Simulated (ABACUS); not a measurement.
Co: band-structure run (part 2 of 2)

Continued. System: Co (P6₃/mmc, 2 atoms in the cell). Method: Kohn-Sham DFT of a periodic cell, PBE, PseudoDojo NC SR 0.5 PBE standard, spin-polarised (ABACUS 3.10.1); cutoff 1360.57 eV, fermi-dirac of 0.05 eV, collinear spins. The structure derives from a Materials Project entry. It belongs to a series of runs on one base structure; here: bands on the converged density.

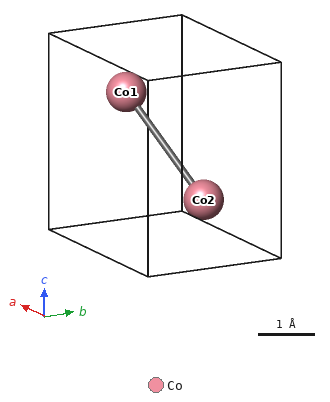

Figure 1. The structure as given in the input (ball-and-stick view of the cell of the calculation, seen at an oblique angle; atoms are numbered from 1 in the order of the input).

**The program's output, continued**
```
 STATE ENERGY(eV) AND OCCUPATIONS    NSPIN == 2
SPIN UP :
 1/93 kpoint (Cartesian) = 0.0000 0.0000 0.0000 (609 pws)
       1       -76.2940      0.0107527
       2       -76.2332      0.0107527
       3       -39.7703      0.0107527
       4       -39.4654      0.0107527
       5       -39.4654      0.0107527
       6       -39.4214      0.0107527
       7       -39.4158      0.0107527
       8       -39.4158      0.0107527
       9        10.5532      0.0107527
      10        14.3639      0.0107527
      11        16.9520      0.0107527
      12        17.0123      0.0107527
      13        17.0123      0.0107527
      14        17.3314      0.0107527
      15        17.3314      0.0107527
      16        17.7183      0.0107527
      17        17.7183      0.0107527
      18        18.8411      0.0107527
      19        18.8411      0.0107527
      20        19.4552     0.00917179
      21        26.0849    1.62401e-59
      22        42.0188        0.00000
      23        44.6155        0.00000
      24        44.6155        0.00000
      25        45.1534        0.00000
      26        45.7354        0.00000
      27        45.8187        0.00000
      28        45.8187        0.00000
      29        50.4226        0.00000

 2/93 kpoint (Cartesian) = 0.020227 0.011678 0.0000 (609 pws)
       1       -76.2927      0.0107527
       2       -76.2325      0.0107527
       3       -39.7675      0.0107527
       4       -39.4716      0.0107527
       5       -39.4674      0.0107527
       6       -39.4225      0.0107527
       7       -39.4223      0.0107527
       8       -39.4168      0.0107527
       9        10.6430      0.0107527
      10        14.4197      0.0107527
      11        16.8527      0.0107527
      12        17.0553      0.0107527
      13        17.0997      0.0107527
      14        17.3093      0.0107527
      15        17.3696      0.0107527
      16        17.6718      0.0107527
      17        17.6908      0.0107527
      18        18.3644      0.0107527
      19        18.8529      0.0107527
      20        20.0372    5.49757e-07
      21        26.0989    1.22625e-59
      22        41.2842        0.00000
      23        43.1001        0.00000
      24        43.4450        0.00000
      25        45.6713        0.00000
      26        45.7479        0.00000
      27        47.0638        0.00000
      28        47.6708        0.00000
      29        49.1544        0.00000

 3/93 kpoint (Cartesian) = 0.040453 0.023356 0.0000 (611 pws)
       1       -76.2889      0.0107527
       2       -76.2308      0.0107527
       3       -39.7593      0.0107527
       4       -39.4899      0.0107527
       5       -39.4733      0.0107527
       6       -39.4411      0.0107527
       7       -39.4259      0.0107527
       8       -39.4199      0.0107527
       9        10.9091      0.0107527
      10        14.5780      0.0107527
      11        16.7034      0.0107527
      12        17.1816      0.0107527
      13        17.1903      0.0107527
      14        17.2806      0.0107527
      15        17.4379      0.0107527
      16        17.4816      0.0107527
      17        17.6146      0.0107527
      18        17.8907      0.0107527
      19        18.8836      0.0107527
      20        20.9227    1.11914e-14
      21        26.1441    4.97017e-60
      22        39.2814        0.00000
      23        41.9175        0.00000
      24        42.1892        0.00000
      25        45.5820        0.00000
      26        46.3351        0.00000
      27        47.0064        0.00000
      28        48.7811        0.00000
      29        49.6213        0.00000

 4/93 kpoint (Cartesian) = 0.060680 0.035033 0.0000 (607 pws)
       1       -76.2830      0.0107527
       2       -76.2281      0.0107527
       3       -39.7462      0.0107527
       4       -39.5184      0.0107527
       5       -39.4823      0.0107527
       6       -39.4703      0.0107527
       7       -39.4314      0.0107527
       8       -39.4249      0.0107527
       9        11.3406      0.0107527
      10        14.8072      0.0107527
      11        16.5350      0.0107527
      12        16.9544      0.0107527
      13        17.1251      0.0107527
      14        17.3832      0.0107527
      15        17.4184      0.0107527
      16        17.5044      0.0107527
      17        17.6594      0.0107527
      18        17.6968      0.0107527
      19        18.9232      0.0107526
      20        21.9009    3.56936e-23
      21        26.2287    9.15200e-61
      22        36.9688        0.00000
      23        40.4605        0.00000
      24        41.5701        0.00000
      25        44.0074        0.00000
      26        46.0888        0.00000
      27        46.6989        0.00000
      28        48.9833        0.00000
      29        49.0751        0.00000

 5/93 kpoint (Cartesian) = 0.080906 0.046711 0.0000 (610 pws)
       1       -76.2754      0.0107527
       2       -76.2248      0.0107527
       3       -39.7289      0.0107527
       4       -39.5545      0.0107527
       5       -39.5067      0.0107527
       6       -39.4934      0.0107527
       7       -39.4392      0.0107527
       8       -39.4313      0.0107527
       9        11.9166      0.0107527
      10        15.0433      0.0107527
      11        16.3856      0.0107527
      12        16.4633      0.0107527
      13        17.0341      0.0107527
      14        17.3764      0.0107527
      15        17.5656      0.0107527
      16        17.6387      0.0107527
      17        17.6461      0.0107527
      18        17.8898      0.0107527
      19        18.9630      0.0107526
      20        22.9527    2.61179e-32
      21        26.3631    6.23052e-62
      22        34.6701        0.00000
      23        39.1110        0.00000
      24        40.9485        0.00000
      25        41.8565        0.00000
      26        45.5589        0.00000
      27        45.7133        0.00000
      28        48.5954        0.00000
      29        48.9530        0.00000

 6/93 kpoint (Cartesian) = 0.10113 0.058389 0.0000 (614 pws)
       1       -76.2667      0.0107527
       2       -76.2214      0.0107527
       3       -39.7082      0.0107527
       4       -39.5947      0.0107527
       5       -39.5466      0.0107527
       6       -39.5056      0.0107527
       7       -39.4493      0.0107527
       8       -39.4386      0.0107527
       9        12.5989      0.0107527
      10        15.1863      0.0107527
      11        16.0363      0.0107527
      12        16.3169      0.0107527
      13        16.9900      0.0107527
      14        17.2448      0.0107527
      15        17.4403      0.0107527
      16        17.9322      0.0107527
      17        17.9499      0.0107527
      18        18.1549      0.0107527
      19        18.9974      0.0107525
      20        24.0699    5.15828e-42
      21        26.5464    1.59155e-63
      22        32.4798        0.00000
      23        37.8911        0.00000
      24        39.8204        0.00000
      25        40.1179        0.00000
      26        44.2557        0.00000
      27        44.8117        0.00000
      28        48.1982        0.00000
      29        48.3486        0.00000

[... levels at 180 further k points ...]

 --------------------------------------------
 !FINAL_ETOT_IS -8328.830863500689 eV
 --------------------------------------------

 Output bands in file: OUT.Co/BANDS_1.dat

 Output bands in file: OUT.Co/BANDS_2.dat
```

**Standard output**
```
ABACUS v3.10.1

               Atomic-orbital Based Ab-initio Computation at UStc

%%%%%%%%%%%%%%%%%%%%%%%%%%%%%%%%%%%%%%%%%%%%%%%%%%%%%%%%%%%%%%%%%%%%%%%%%%%%%%%%%%%%%%%%%%%%%%%%%%%%%%%%%
 Warning: the number of valence electrons in pseudopotential > 9 for Co: [Ar] 3d7 4s2
 Pseudopotentials with additional electrons can yield (more) accurate outcomes, but may be less efficient.
 If you're confident that your chosen pseudopotential is appropriate, you can safely ignore this warning.
%%%%%%%%%%%%%%%%%%%%%%%%%%%%%%%%%%%%%%%%%%%%%%%%%%%%%%%%%%%%%%%%%%%%%%%%%%%%%%%%%%%%%%%%%%%%%%%%%%%%%%%%%

 UNIFORM GRID DIM        : 30 * 30 * 50
 UNIFORM GRID DIM(BIG)   : 6 * 6 * 10
 ---------------------------------------------------------
 ---------------------------------------------------------
 SPIN    KPOINTS         PROCESSORS  THREADS     NBASE
 2       186             4           4           70
 ---------------------------------------------------------
 Use Systematically Improvable Atomic bases
 ---------------------------------------------------------
 ELEMENT ORBITALS        NBASE       NATOM       XC
 Co      4s3p3d1f-7au    35          2
 ---------------------------------------------------------
 Initial plane wave basis and FFT box
 ---------------------------------------------------------
 -------------------------------------------
 NONSELF-CONSISTENT :
 -------------------------------------------
 START CHARGE      : file
 ITER      TMAG       AMAG        ETOT/eV          EDIFF/eV         DRHO
 GV1      3.12e+00   3.48e+00  -8.32883086e+03   0.00000000e+00   0.0000e+00
```

This output came from the following input.

**The input**
```
INPUT_PARAMETERS
suffix              Co
calculation         nscf
basis_type          lcao
pseudo_dir          ./
orbital_dir         ./
symmetry            -1
dft_functional      pbe
ecutwfc             100.0
pseudo_rcut         10
nspin               2
nbands              29
ks_solver           scalapack_gvx
smearing_method     fd
smearing_sigma      0.00367493
scf_thr             1e-07
scf_nmax            100
mixing_type         broyden
mixing_beta         0.4
init_chg            file
out_band            1
```

**File STRU**
```
ATOMIC_SPECIES
Co 58.9332 Co.upf

NUMERICAL_ORBITAL
Co_confined-atom_7au_4s3p3d1f.orb

LATTICE_CONSTANT
1.8897261246

LATTICE_VECTORS
2.4719999032 0.0000000000 0.0000000000
-1.2359999516 2.1408147143 0.0000000000
0.0000000000 0.0000000000 4.0211440800

ATOMIC_POSITIONS
Direct

Co
0.0
2
0.6666666667 0.3333333333 0.7500000000 1 1 1 mag 2
0.3333333333 0.6666666667 0.2500000000 1 1 1 mag 2
```

**File KPT**
```
K_POINTS
12
Line
0.00000000 0.00000000 0.00000000 10 // G
0.50000000 0.00000000 0.00000000 10 // M
0.33333333 0.33333333 0.00000000 10 // K
0.00000000 0.00000000 0.00000000 10 // G
0.00000000 0.00000000 0.50000000 10 // A
0.50000000 0.00000000 0.50000000 10 // L
0.33333333 0.33333333 0.50000000 10 // H
0.00000000 0.00000000 0.50000000 1 // A
0.50000000 0.00000000 0.50000000 10 // L
0.50000000 0.00000000 0.00000000 1 // M
0.33333333 0.33333333 0.00000000 10 // K
0.33333333 0.33333333 0.50000000 1 // H
```

Command:
```bash
OMP_NUM_THREADS=1 mpirun -np 4 abacus > log
```

**Results in brief**

| quantity | value |
| --- | --- |
| outcome | converged |
| space group (tolerance 0.01 Å) | P6₃/mmc (194) |
| electrons treated | 34 |
| Fermi energy of the self-consistent step | 19.669 eV |
| net moment of the cell | 3.12 μB |
| integrated absolute moment | 3.48 μB |
| hardware | 4 threads of Intel Xeon (Sapphire Rapids), 16 GiB of memory available, shared host |

**Remarks**

Points of doubt noted for this run: home made orbitals.
